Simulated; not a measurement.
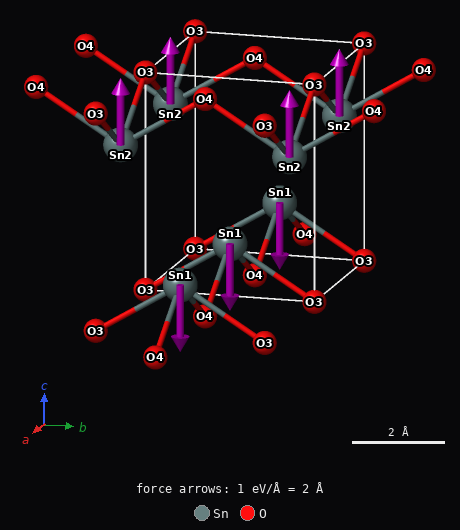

A changed version of solid SnO (set up in P4/nmm), with the computed forces as purple arrows. Besides, all lengths are scaled by +1.3 % (volume +4.0 %). The picture is a ball-and-stick view of the cell of the calculation, repeated 2 × 1 × 1 with one cell outlined, seen slightly off an axis.

All numbers below come from DFT, LDA, PAW with the program's default frozen-core files, scalar-relativistic. Settings: plane-wave cutoff 420 eV; k-point mesh 6 × 6 × 5; occupations fermi dirac; smearing width 0.02 eV; no spin polarisation.

Question: Describe the distortion and the response.

Answer: The atoms keep their fractional coordinates. No relaxation follows. Energy change: +19.8 meV per atom. Pressure: −2.8 GPa before, −6.1 GPa after. The principal stresses (compression positive) are −5.5 GPa along c and −6.4 GPa across it. The largest forces, 0.76 eV/Å, act on Sn1 and Sn2; on Sn1 it points along −c. Near-neighbour distances before and after: O–Sn 2.224 → 2.253 Å. The space group stays P4/nmm (No. 129).

Limits of the set-up: without a dispersion correction the spacing of layers or molecules that only dispersion holds together is unreliable.

Of two timed runs behind this (inputs of 4 atoms), the shorter took 4.8 s of wall time and the longer 33 s, on one thread of Arm Neoverse V1 or Arm Neoverse V2. Launch command: `dft run input.yaml --threads 1 --pin off --max-ram 4096MiB --backend cpu --events-out ev --progress --plain --runs-dir out`. The hosts were shared, and the program was a development build.
